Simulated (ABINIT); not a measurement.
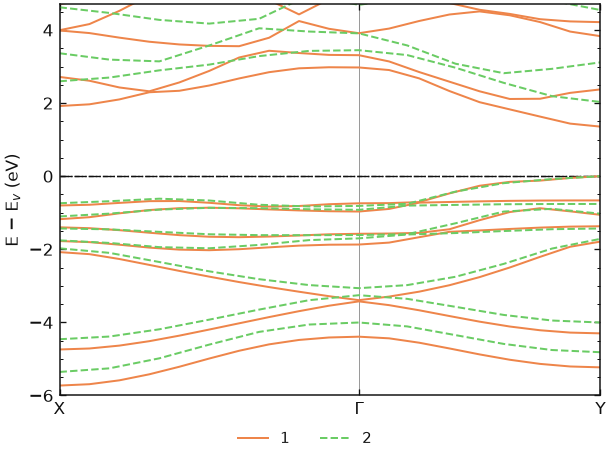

Band structures of InSe, space group C2/m (No. 12), 4 atoms in the primitive cell (a = 6.18 Å, b = 6.18 Å, c = 5.07 Å, α = 108.68°, β = 108.68°, γ = 38.85°), by two methods on the same cell. Each is counted from its own valence-band top.

> Which curve is which? The methods: TB-mBJ, LDA.

1 is LDA; 2 is TB-mBJ. LDA gives a gap of 1.36 eV along the path and TB-mBJ gives a gap of 2.03 eV along the path.

Settings. LDA: JTH PAW LDA v2.0, no spin polarisation, no spin-orbit coupling, 7×7×6 k mesh, 599 eV cutoff, Fermi-Dirac smearing of 0.05 eV (ABINIT). TB-mBJ: JTH PAW LDA v2.0, no spin polarisation, no spin-orbit coupling, 4×4×4 k mesh, 707 eV cutoff, Fermi-Dirac smearing of 0.05 eV (ABINIT).

Points of the k mesh that the path doesn't sample narrow the gap to 0.98 eV (LDA) and 1.69 eV (TB-mBJ). In reduced coordinates of the cell that was run, X is (0, 0.5, 0) and Y is (0, 0, −0.5). Bands are joined in order of energy. Spin-orbit coupling is left out, which matters for In and Se. The cell comes from a database of computed structures, and whether it is the stable form of this composition wasn't checked. LDA, GGA and most meta-GGA functionals understate gaps. TB-mBJ: the constant c of TB-mBJ comes from the pseudo density here, which moves gaps by up to 0.3 eV between sets of potentials. TB-mBJ: the PAW data sets were made with another functional.

Wall-clock times with 4 atoms in the input: TB-mBJ band structure, 5.1 min on 4 MPI ranks of Arm Neoverse V2; LDA band structure, 6.6 min on one thread of Arm Neoverse V1. Launch command of the longer: `abinit run.abi > log 2>&1`. Each time covers all that its run computed. The hosts were shared with other jobs.
